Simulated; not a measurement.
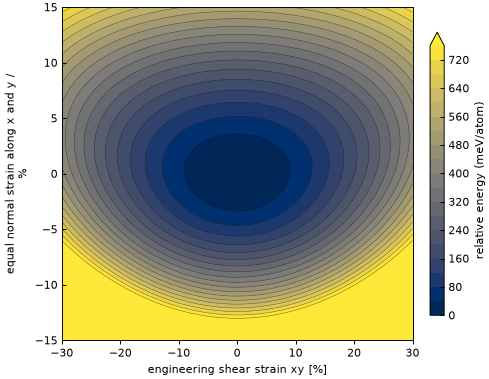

Energy landscape of SiO₂ (P3_221, No. 154; 9 atoms in the cell). 
- The energy is mapped over two homogeneous strains (x along [1 0 0], y along [1 2 0], z along [0 0 1] of the conventional cell).
- The first coordinate is: engineering shear strain xy; the second: equal normal strain along x and y.
- Nothing is relaxed (fractional coordinates fixed).
- The scan uses a 7 × 7 grid; 28 points were computed and 21 follow by symmetry.
- Points are written as (first, second).
- All energies are given in meV/atom relative to the lowest grid point.
- Method: DFT PBE+D3(BJ), scalar-relativistic, plane waves, PAW. Settings: cutoff 520 eV, k-mesh 6×6×4 in the order of the run's cell vectors, gaussian smearing 0.05 eV, no spin polarisation.

The picture shows filled contours, one colour for all values above the top of the scale. Between grid points the surface is interpolated. 

Summarise what can be read from the map.

Answer. The lowest grid point is at (0 %, 0 %). No other kind of well shows on this grid. The highest grid point, (−30 %, −15 %), lies 2057 meV/atom above the lowest. Round the minimum the two coordinates are nearly uncoupled. The gap on the k-mesh is 5.8 eV at the lowest point and runs from 2.0 to 7.6 eV over the map.

The whole map (28 points run) took 16 min on 2 threads of Arm Neoverse N1, on a shared host.

PAW datasets: the set soft_1.
